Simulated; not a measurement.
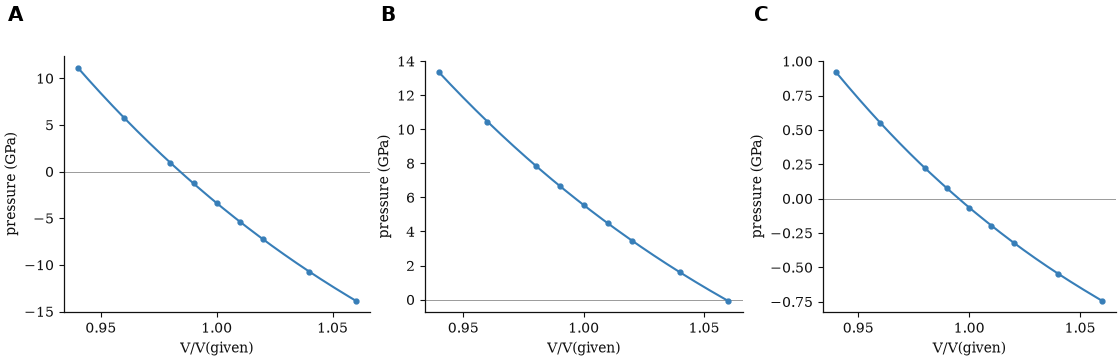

Each panel shows the pressure against V/V(given) for one of these solids: AlRu, Pm-3m (No. 221), 13.4 Å³/atom; RbBr, Fm-3m (No. 225), 40.3 Å³/atom; SnS₂, P-3m1 (No. 164), 20.5 Å³/atom.

How it was computed, with an electronic-structure code: periodic Kohn-Sham DFT of a crystal at fixed atoms, scaled to the stated factor times the given cell; pressure positive in compression. Level: PBEsol.

Which panel belongs to which solid?

Answer. A is AlRu (pressure from −13.8 GPa to 11.2 GPa); B is SnS₂ (pressure from −0.1 GPa to 13.3 GPa); C is RbBr (pressure from −0.744 GPa to 0.919 GPa).

For AlRu, limits of the calculation: PAW files made with PBE.

For SnS₂, limits of the calculation: field gradient without spin-orbit coupling on heavy atoms; the atomic fractions, and in a volume scan the shape, are frozen while scaling, which makes layered, chain and framework solids too stiff.

Time and hardware: 27 timed runs behind this (inputs of 2 to 3 atoms) took 1.7 to 20 s of wall time each (median 3.3 s), on one thread of Arm Neoverse V2 or Intel Xeon 6975P-C (Granite Rapids). The hosts were shared with other jobs. The program was a development build.
